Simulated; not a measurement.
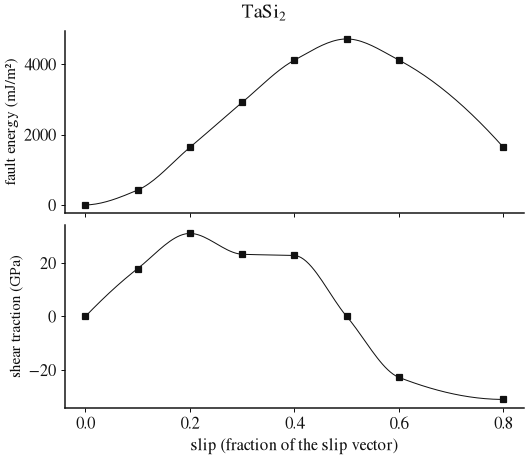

How it was computed, with an electronic-structure code: rigid slide of a crystal across a plane by tilting cell vector c, one fault a cell, unrelaxed, by plane-wave density functional theory with PAW datasets, free energies less that of the undisturbed cell; scalar-relativistic. Level: PBEsol, no spin polarisation.

- wave cutoff: 420 eV
- k mesh: 9×9×3
- occupations: Gaussian
- smearing width: 0.15 eV
- k shift: (0, 0, 0) (mesh steps)
- start: relaxed
- height of the cut: 0 (fraction of cell vector c)
- slip vector: (0, 1) (multiples of cell vectors a and b)

Structure:
```
CELL_PARAMETERS angstrom
-4.76086 0.00000 0.00000
-2.38043 -4.12303 0.00000
0.00000 0.00000 13.11157
ATOMIC_POSITIONS crystal
Ta 0.50000 0.00000 0.08335
Ta 0.50000 0.00000 0.58335
Ta 0.00000 0.50000 0.25002
Ta 0.00000 0.50000 0.75002
Ta 0.50000 0.50000 0.91668
Ta 0.50000 0.50000 0.41668
Si 0.15927 0.68146 0.08335
Si 0.15927 0.68146 0.58335
Si 0.31854 0.84073 0.25002
Si 0.31854 0.84073 0.75002
Si 0.15927 0.15927 0.91668
Si 0.15927 0.15927 0.41668
Si 0.84073 0.31854 0.08335
Si 0.84073 0.31854 0.58335
Si 0.68146 0.15927 0.25002
Si 0.68146 0.15927 0.75002
Si 0.84073 0.84073 0.91668
Si 0.84073 0.84073 0.41668
```

Figure. Fault energy and shear traction against slip for TaSi₂, space group P6_222 (No. 180).

The points at slip 0.6 and 0.8 follow from computed ones by symmetry.

The highest fault energy among the points, a lower bound to the barrier to rigid slip along this vector, is 4720 mJ/m² at slip 0.5; no local minimum, hence no metastable fault, shows among the points. The shear traction goes from 0.00 GPa at slip 0.0 to −31.03 GPa at 0.8, not monotonically, with a high of 31.03 GPa at 0.2.

Note: atoms far too close at some points of the scan.

Run times: 6 of the runs behind this (PBEsol single point; inputs of 18 atoms) took 27 s to 1.9 min of wall time each (median 74 s), on 2 threads of Arm Neoverse V1. Launch command: `dft run input.yaml --threads 2 --pin off --max-ram 5120MiB --backend cpu --events-out ev --progress --plain --runs-dir out`. The hosts were shared with other jobs. The program was a development build.
